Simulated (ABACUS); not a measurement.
**Geometry relaxation, with input and output: LiBr (part 1 of 2)**

LiBr (2 atoms in the cell), computed with Kohn-Sham DFT of a periodic cell, LDA, PseudoDojo NC SR 0.4.1 LDA standard, no spin polarisation (ABACUS 3.10.1).

The structure derives from an entry of the Crystallography Open Database.

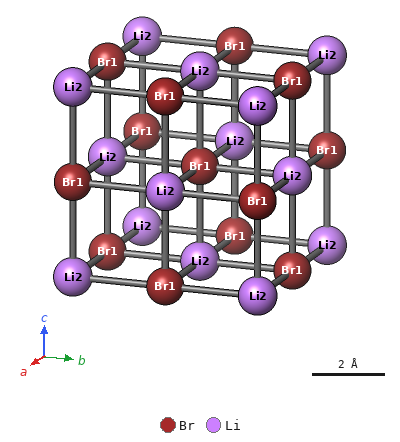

**Figure 1.** The structure as given in the input (ball-and-stick view of the cell 4 times as large as that of the calculation, set on its symmetry axes, seen slightly off an axis; atoms are numbered from 1 in the order of the input). Near neighbours in the crystal (not all of them lie inside the picture): Br has 6 Li at 2.75 Å; Li has 6 Br at 2.75 Å.

Results in brief:

| quantity | value |
| --- | --- |
| outcome | converged |
| space group (tolerance 0.01 Å) | Fm-3m (225) |
| electrons treated | 10 |
| free energy | −626.2620 eV |
| Fermi energy | 5.148 eV |
| gap on the k-point mesh | 5.14 eV |
| pressure | −0.02 GPa |
| final volume | 37.45 Å³ |
| largest force (length of the vector) at the end | under 0.001 eV/Å |
| final cell | a = 3.755 Å, b = 3.755 Å, c = 3.755 Å, α = 60.00°, β = 60.00°, γ = 60.00° |
| hardware | 4 threads of Intel Xeon (Granite Rapids), 16 GiB of memory available, shared host |

Input file:
```
INPUT_PARAMETERS
suffix              LiBr
calculation         cell-relax
basis_type          pw
pseudo_dir          ./
latname             fcc
symmetry            1
dft_functional      pz
ecutwfc             74
pseudo_rcut         10
nspin               1
nbands              9
ks_solver           dav
smearing_method     fd
smearing_sigma      0.00367493
scf_thr             1e-08
scf_nmax            100
mixing_type         broyden
mixing_beta         0.7
cal_force           1
cal_stress          1
relax_nmax          60
force_thr_ev        0.02
relax_method        cg
out_stru            1
stress_thr          0.5
kpar                4
```

File STRU:
```
ATOMIC_SPECIES
Br 79.9040 Br.upf
Li 6.9400 Li.upf

LATTICE_CONSTANT
10.3959503294

ATOMIC_POSITIONS
Direct

Br
0.0
1
0.5000000000 0.5000000000 0.5000000000 1 1 1

Li
0.0
1
0.0000000000 0.0000000000 0.0000000000 1 1 1
```

File KPT:
```
K_POINTS
0
Gamma
6 6 6 0 0 0
```

Command:
```bash
OMP_NUM_THREADS=1 mpirun -np 4 abacus > log
```

The program's output:
```
ABACUS v3.10.1

               Atomic-orbital Based Ab-initio Computation at UStc

 ------------------------------------------------------------------------------------

 READING GENERAL INFORMATION
                           global_out_dir = OUT.LiBr/
                           global_in_card = INPUT
                               pseudo_dir = ./
                              orbital_dir =
                                    DSIZE = 4
                                    GSIZE = 1

 READING UNITCELL INFORMATION
                                    ntype = 2
                  lattice constant (Bohr) = 10.396
              lattice constant (Angstrom) = 5.5013

 READING ATOM TYPE 1
                               atom label = Br
                      L=0, number of zeta = 1
                      L=1, number of zeta = 1
                      L=2, number of zeta = 1
             number of atom for this type = 1

 READING ATOM TYPE 2
                               atom label = Li
                      L=0, number of zeta = 1
                      L=1, number of zeta = 1
                      L=2, number of zeta = 1
             number of atom for this type = 1

                        TOTAL ATOM NUMBER = 2
DIRECT COORDINATES
    atom                   x                   y                   z     mag                  vx                  vy                  vz
taud_Br1            0.5000000000        0.5000000000        0.5000000000  0.0000        0.0000000000        0.0000000000        0.0000000000
taud_Li1            0.0000000000        0.0000000000        0.0000000000  0.0000        0.0000000000        0.0000000000        0.0000000000

                          Volume (Bohr^3) = 280.888
                             Volume (A^3) = 41.6232

 Lattice vectors: (Cartesian coordinate: in unit of a_0)
                 -0.5                  +0                +0.5
                   +0                +0.5                +0.5
                 -0.5                +0.5                  +0
 Reciprocal vectors: (Cartesian coordinate: in unit of 2 pi/a_0)
                   -1                  -1                  +1
                   +1                  +1                  +1
                   -1                  +1                  -1
 The esolver type has been set to : ksdft_pw

                PAO radial cut off (Bohr) = 10

 Read in pseudopotential file is Br.upf
                     pseudopotential type = NC
          exchange-correlation functional = SLAPWNOGXNOGC
                 nonlocal core correction = 1
                        valence electrons = 7
                                     lmax = 2
                           number of zeta = 2
                     number of projectors = 6
                           L of projector = 0
                           L of projector = 0
                           L of projector = 1
                           L of projector = 1
                           L of projector = 2
                           L of projector = 2
 XC functional updated to : pz
          exchange-correlation functional = PZ
                PAO radial cut off (Bohr) = 10

 Read in pseudopotential file is Li.upf
                     pseudopotential type = NC
          exchange-correlation functional = SLAPWNOGXNOGC
                 nonlocal core correction = 0
                        valence electrons = 3
                                     lmax = 1
                           number of zeta = 2
                     number of projectors = 4
                           L of projector = 0
                           L of projector = 0
                           L of projector = 1
                           L of projector = 1
 XC functional updated to : pz
          exchange-correlation functional = PZ
     initial pseudo atomic orbital number = 6

 SETUP THE ELECTRONS NUMBER
            electron number of element Br = 7
      total electron number of element Br = 7
            electron number of element Li = 3
      total electron number of element Li = 3
            AUTOSET number of electrons:  = 10
                           occupied bands = 5
                                   NBANDS = 9
                                   NLOCAL = 18

%%%%%%%%%%%%%%%%%%%%%%%%%%%%%%%%%%%%%%%%%%%%%%%%%%%%%%%%%%%%%%%%%%%%%%%%%%%%%%%%%%%%%%%%%%%%%%%%%%%%%%%%%%
 Warning: the number of valence electrons in pseudopotential > 1 for Li: [He] 2s1
 Pseudopotentials with additional electrons can yield (more) accurate outcomes, but may be less efficient.
 If you're confident that your chosen pseudopotential is appropriate, you can safely ignore this warning.
%%%%%%%%%%%%%%%%%%%%%%%%%%%%%%%%%%%%%%%%%%%%%%%%%%%%%%%%%%%%%%%%%%%%%%%%%%%%%%%%%%%%%%%%%%%%%%%%%%%%%%%%%%

 SETUP THE PLANE WAVE BASIS
 energy cutoff for charge/potential (unit:Ry) = 296
            fft grid for charge/potential = [ 45, 45, 45 ]
                        fft grid division = [ 1, 1, 1 ]
        big fft grid for charge/potential = [ 45, 45, 45 ]
                                     nbxx = 91125
                                     nrxx = 91125

 SETUP PLANE WAVES FOR CHARGE/POTENTIAL
                    number of plane waves = 24045
                         number of sticks = 1099

 PARALLEL PW FOR CHARGE/POTENTIAL
     PROC   COLUMNS(POT)             PW
        1           1099          24045
 --------------- sum -------------------
        1           1099          24045
                            number of |g| = 272
                                  max |g| = 808
                                  min |g| = 0

----------- Double Check Mixing Parameters Begin ------------
mixing_type: broyden
mixing_beta: 0.7
mixing_gg0: 1
mixing_gg0_min: 0.1
mixing_ndim: 8
----------- Double Check Mixing Parameters End ------------

 LATTICE VECTORS: (CARTESIAN COORDINATE: IN UNIT OF A0)
                 -0.5                  +0                +0.5
                   +0                +0.5                +0.5
                 -0.5                +0.5                  +0
                       right hand lattice = 1
                                   NORM_A = 0.707107
                                   NORM_B = 0.707107
                                   NORM_C = 0.707107
                           ALPHA (DEGREE) = 60
                           BETA  (DEGREE) = 60
                           GAMMA (DEGREE) = 60

 The lattice vectors have been changed (STRU_SIMPLE.cif)

(for optimal symmetric configuration:)
                             BRAVAIS TYPE = 3
                     BRAVAIS LATTICE NAME = 03. Cubic F (face-centered)
                                    ibrav = 3
                                    IBRAV = 3
                                  BRAVAIS = FACE CENTERED CUBIC
                       LATTICE CONSTANT A = 1
Original cell was already a primitive cell.
                        ROTATION MATRICES = 48
              PURE POINT GROUP OPERATIONS = 48
                   SPACE GROUP OPERATIONS = 48
                              POINT GROUP = O_h
               POINT GROUP IN SPACE GROUP = O_h

 SETUP K-POINTS
                                    nspin = 1
                   Input type of k points = Monkhorst-Pack(Gamma)
                                   nkstot = 216
                       right hand lattice = 1
(for reciprocal lattice: )
                             BRAVAIS TYPE = 2
                     BRAVAIS LATTICE NAME = 02. Cubic I (body-centered)
                                    ibrav = 2
                       right hand lattice = 1
(for k-lattice: )
                             BRAVAIS TYPE = 2
                     BRAVAIS LATTICE NAME = 02. Cubic I (body-centered)
                                    ibrav = 2
                       right hand lattice = 1
                        ROTATION MATRICES = 48
                               nkstot_ibz = 16
K-POINTS REDUCTION ACCORDING TO SYMMETRY
     IBZ    DIRECT_X    DIRECT_Y    DIRECT_Z  WEIGHT  ibz2bz
       1  0.00000000  0.00000000  0.00000000  0.0046       0
       2  0.16666667  0.16666667  0.16666667  0.0370       1
       3  0.33333333  0.33333333  0.33333333  0.0370       2
       4  0.50000000  0.50000000  0.50000000  0.0185       3
       5  0.16666667  0.16666667  0.00000000  0.0278       7
       6  0.33333333  0.33333333  0.16666667  0.1111       8
       7  0.50000000  0.50000000  0.33333333  0.1111       9
       8  0.50000000  0.33333333  0.33333333  0.1111      10
       9  0.33333333  0.16666667  0.16666667  0.0556      11
      10  0.33333333  0.33333333  0.00000000  0.0278      14
      11  0.50000000  0.50000000  0.16666667  0.1111      15
      12 -0.33333333  0.33333333  0.33333333  0.0556      16
      13  0.50000000  0.50000000  0.00000000  0.0139      21
      14  0.50000000  0.33333333  0.16666667  0.1111      51
      15  0.50000000  0.33333333 -0.33333333  0.1111      52
      16  0.50000000  0.33333333 -0.16666667  0.0556      58

                               nkstot now = 16
[... K-POINTS DIRECT COORDINATES: 16 rows ...]

           k-point number in this process = 4
       minimum distributed K point number = 4
[... stars of the k points ...]

[... K-POINTS CARTESIAN COORDINATES: 4 rows ...]

[... K-POINTS DIRECT COORDINATES: 4 rows ...]

 SETUP PLANE WAVES FOR WAVE FUNCTIONS
     energy cutoff for wavefunc (unit:Ry) = 74
              fft grid for wave functions = [ 45, 45, 45 ]
                    number of plane waves = 3647
                         number of sticks = 313

 PARALLEL PW FOR WAVE FUNCTIONS
     PROC   COLUMNS(POT)             PW
        1            313           3647
 --------------- sum -------------------
        1            313           3647

 SETUP NONLOCAL PSEUDOPOTENTIALS IN PLANE WAVE BASIS
 Br non-local projectors:
 projector 1 L=0
 projector 2 L=0
 projector 3 L=1
 projector 4 L=1
 projector 5 L=2
 projector 6 L=2
 Li non-local projectors:
 projector 1 L=0
 projector 2 L=0
 projector 3 L=1
 projector 4 L=1
      TOTAL NUMBER OF NONLOCAL PROJECTORS = 26

 Init Non-Local PseudoPotential table :
 Init Non-Local-Pseudopotential done.

                                     npwx = 2998

 Make real space PAO into reciprocal space.
       max mesh points in Pseudopotential = 1001
     dq(describe PAO in reciprocal space) = 0.01
                                    max q = 1728

 number of pseudo atomic orbitals for Br is 2
WARNING: norm of atomic wavefunction # 2 of atomic type Br is 0.999998, renormalized

 number of pseudo atomic orbitals for Li is 2
WARNING: norm of atomic wavefunction # 2 of atomic type Li is 0.997671, renormalized

 -------------------------------------------
 STEP OF RELAXATION : 1
 -------------------------------------------
                                 init_chg = atomic

 PW ALGORITHM --------------- ION=   1  ELEC=   1--------------------------------
 Notice: Threshold on eigenvalues was too large.
 hsover_error=0.1 > DRHO=0.0101256
 Origin diag ethr = 0.01
 New diag ethr = 0.000101256

 Density error is 0.00992166259493
                          Error Threshold = 0.000101255717319
----------------------------------------------------------
     Energy           Rydberg                 eV
----------------------------------------------------------
 E_KohnSham     -46.0248538422       -626.2002618705
 E_Harris       -45.8789715069       -624.2154308739
 E_Fermi        0.2670695852         3.6336681217
----------------------------------------------------------

 PW ALGORITHM --------------- ION=   1  ELEC=   2--------------------------------

 Density error is 0.000467912845067
                          Error Threshold = 9.92166259493e-05
----------------------------------------------------------
     Energy           Rydberg                 eV
----------------------------------------------------------
 E_KohnSham     -46.0263838844       -626.2210791634
 E_Harris       -46.0419589291       -626.4329885183
 E_Fermi        0.2636150876         3.5866672698
----------------------------------------------------------

 PW ALGORITHM --------------- ION=   1  ELEC=   3--------------------------------

 Density error is 5.38599460049e-05
                          Error Threshold = 4.67912845067e-06
----------------------------------------------------------
     Energy           Rydberg                 eV
----------------------------------------------------------
 E_KohnSham     -46.0264223571       -626.2216026111
 E_Harris       -46.0210222684       -626.1481306351
 E_Fermi        0.2627908311         3.5754526844
----------------------------------------------------------

 PW ALGORITHM --------------- ION=   1  ELEC=   4--------------------------------

 Density error is 3.56830735771e-07
                          Error Threshold = 5.38599460049e-07
----------------------------------------------------------
     Energy           Rydberg                 eV
----------------------------------------------------------
 E_KohnSham     -46.0264243348       -626.2216295188
 E_Harris       -46.0252277375       -626.2053489772
 E_Fermi        0.2626849723         3.5740124023
----------------------------------------------------------

 PW ALGORITHM --------------- ION=   1  ELEC=   5--------------------------------

 Density error is 3.49299442709e-08
                          Error Threshold = 3.56830735771e-09
----------------------------------------------------------
     Energy           Rydberg                 eV
----------------------------------------------------------
 E_KohnSham     -46.0264244844       -626.2216315539
 E_Harris       -46.0266752787       -626.2250437861
 E_Fermi        0.2627655292         3.5751084353
----------------------------------------------------------

 PW ALGORITHM --------------- ION=   1  ELEC=   6--------------------------------

 Density error is 4.67459188817e-10
                          Error Threshold = 3.49299442709e-10
----------------------------------------------------------
     Energy           Rydberg                 eV
----------------------------------------------------------
 E_KohnSham     -46.0264244917       -626.2216316535
 E_KS(sigma->0) -46.0264244917       -626.2216316535
 E_Harris       -46.0263891369       -626.2211506267
 E_band         -7.5743839280        -103.0547802602
 E_one_elec     -8.9476104260        -121.7384852778
 E_Hartree      6.4720970545         88.0573979499
 E_xc           -13.5689689613       -184.6152938584
 E_Ewald        -29.9819421589       -407.9252504671
 E_entropy(-TS) 0.0000000000         0.0000000000
 E_descf        0.0000000000         0.0000000000
 E_exx          0.0000000000         0.0000000000
 E_Fermi        0.2627819083         3.5753312844
----------------------------------------------------------

 charge density convergence is achieved
 final etot is -626.22163165 eV
 EFERMI = 3.5753312844 eV

 STATE ENERGY(eV) AND OCCUPATIONS    NSPIN == 1
[... levels at 4 further k points ...]

------------------------------------------------------------------------------------------
 TOTAL-FORCE (eV/Angstrom)
```
